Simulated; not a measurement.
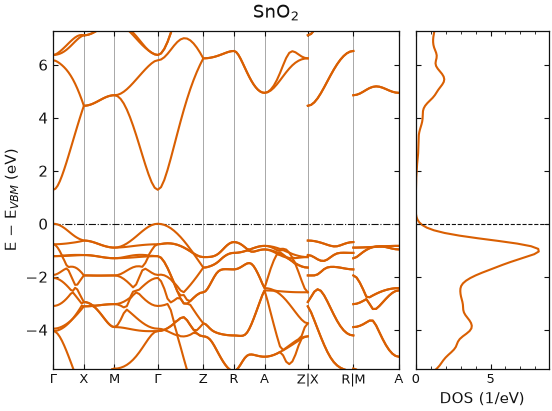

Band structure and density of states. Energies are counted from the top of the valence band. The DOS curve is built from the levels of the k mesh with Gaussians 0.55 eV wide, which also blur the band edges; ripples of that width can come from the mesh.

Input of the run:

```yaml
crystal:
  lattice:
    - [4.738, 0.0, 0.0]
    - [0.0, 4.738, 0.0]
    - [0.0, 0.0, 3.1865]
  atoms:
    - { symbol: Sn, position: [0.5, 0.5, 0.5] }
    - { symbol: Sn, position: [0.0, 0.0, 0.0] }
    - { symbol: O, position: [0.8071, 0.1929, 0.5] }
    - { symbol: O, position: [0.6929, 0.6929, 0.0] }
    - { symbol: O, position: [0.1929, 0.8071, 0.5] }
    - { symbol: O, position: [0.3071, 0.3071, 0.0] }
hamiltonian:
  xc: pbe
  pseudopotentials: { kind: paw }
kpoints:
  mp_grid: { grid: [6, 6, 8] }
  band_path:
    path:
      - [[0.0, 0.0, 0.0], [0.0, 0.5, 0.0], [0.5, 0.5, 0.0], [0.0, 0.0, 0.0], [0.0, 0.0, 0.5], [0.0, 0.5, 0.5], [0.5, 0.5, 0.5], [0.0, 0.0, 0.5]]
      - [[0.0, 0.5, 0.0], [0.0, 0.5, 0.5]]
      - [[0.5, 0.5, 0.0], [0.5, 0.5, 0.5]]
    npoints: 14
scf:
  occupations: { method: fermi_dirac, width: 0.05 }
  n_extra_bands: 15
output:
  forces: true
  stress: true
  eigenvalues: true
  fatbands: false
```

System: rutile-type SnO2, space group P4_2/mnm, 6 atoms in the cell.

PBE, built-in PAW, no spin polarisation, no spin-orbit coupling, 6×6×8 k mesh, 420 eV cutoff, Fermi-Dirac smearing of 0.05 eV.

**Metal, semiconductor or insulator, and what is the gap?**

The material is gapped. The gap along this path is 1.28 eV and direct: both edges lie at Γ.

**How much do the top valence band and the lowest conduction band disperse along the path?**

The top valence band spans 1.3 eV and the lowest conduction band 5.2 eV.

**Where is the tallest peak of the filled states in the window?**

Within the window shown, the tallest peak of the filled states lies 1.0 eV under the valence-band top, at about 8.2 states per eV and cell.

LDA, GGA and most meta-GGA functionals understate gaps. The cell is at 11 GPa in this functional.

Cost: the PBE band structure behind this (6 atoms in its input) took 6.8 s on 2 threads of Intel Xeon Platinum 8488C (Sapphire Rapids). Command: `dft run input.yaml --threads 2 --pin off --max-ram 5632MiB --backend cpu --events-out ev --progress --plain --runs-dir out`. The host was shared, and the program was a development build.
